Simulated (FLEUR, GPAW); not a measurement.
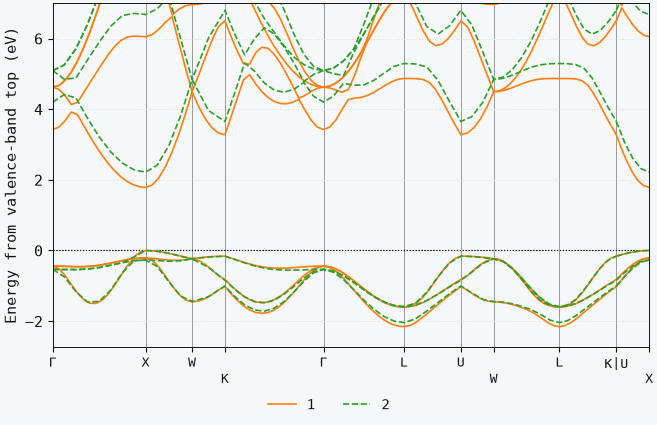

Band structures of rocksalt BaO, space group Fm-3m (No. 225), 2 atoms in the primitive cell (cubic a = 5.500 Å), by two methods on the same cell. Each is counted from its own valence-band top.

Q: Which curve is which? The methods: SCAN (FLEUR), LDA (GPAW).

A: 1 is LDA (GPAW); 2 is SCAN (FLEUR). LDA (GPAW) gives a gap of 1.79 eV along the path and SCAN (FLEUR) gives a gap of 2.22 eV along the path.

Settings. LDA (GPAW): the program's PAW data sets (release 1.2.1) made for this functional, no spin polarisation, no spin-orbit coupling, 8×8×8 k mesh, 800 eV cutoff, Fermi-Dirac smearing of 0.05 eV (GPAW). SCAN (FLEUR): all-electron, no spin polarisation, no spin-orbit coupling, 8×8×8 k mesh, Fermi-Dirac smearing of 0.05 eV (FLEUR).

The two runs differ in program as well. Spin-orbit coupling is left out, which matters for Ba. LDA, GGA and most meta-GGA functionals understate gaps. SCAN (FLEUR): the meta-GGA is that of a development version, with a GGA for the radial functions and cores and without core tails.

Wall time with 2 atoms in the input: LDA band structure in GPAW, 71 s on one thread of Intel Xeon Platinum 8375C (Ice Lake). The hosts were shared with other jobs.
